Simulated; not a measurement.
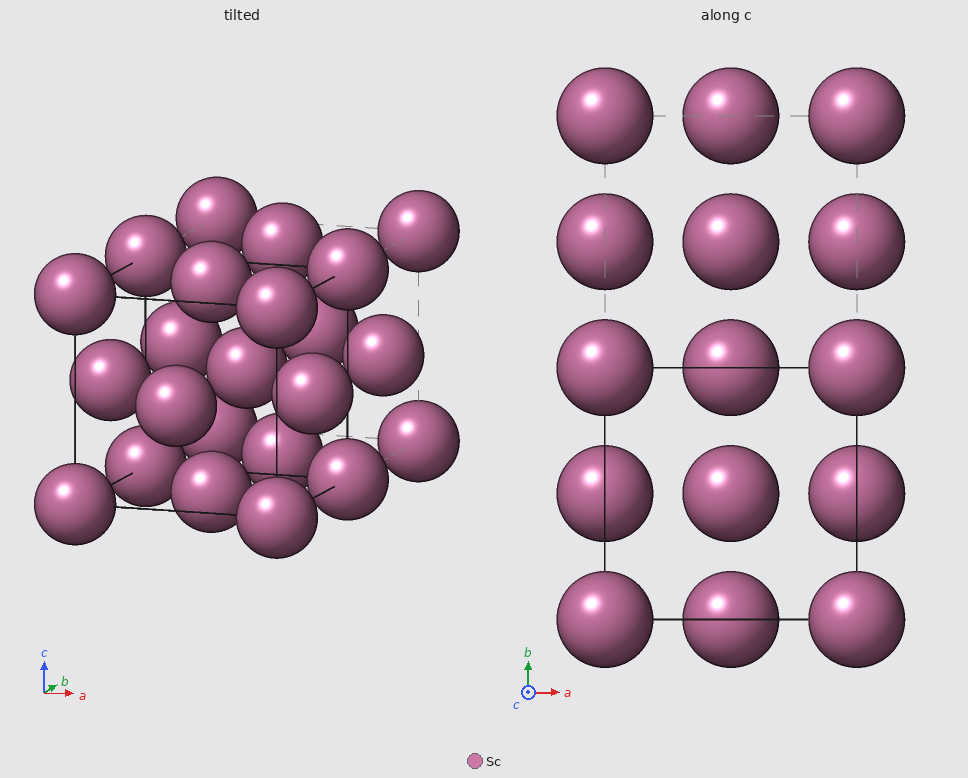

A spheres-only rendering, viewed slightly off an axis and along the c axis. The conventional unit cell (solid box) is repeated to 1×2×1 cells.

Characterise what is shown.

The element is scandium. Its lattice is face-centred cubic, its space group Fm-3m (No. 225). In terms of structure types, this is face-centred cubic (Cu type). The cell holds four atoms. Sc is coordinated by twelve Sc in a cuboctahedral arrangement.

It goes back to a structure as deposited in the Crystallography Open Database. The cell was then strained or its atoms displaced on purpose. An electronic-structure calculation with the program was run on it.

At this level of theory the cell isn't at rest (compressed, at 6 GPa), so its distances can differ from those at equilibrium, the more so the softer the solid.

Timing: the run behind this took 3.9 s on one thread (processor not recorded). The command was `dft run input.yaml --threads 1 --pin off --max-ram 2048MiB --backend cpu --events-out ev --progress --plain --runs-dir out`. The program was a development build.
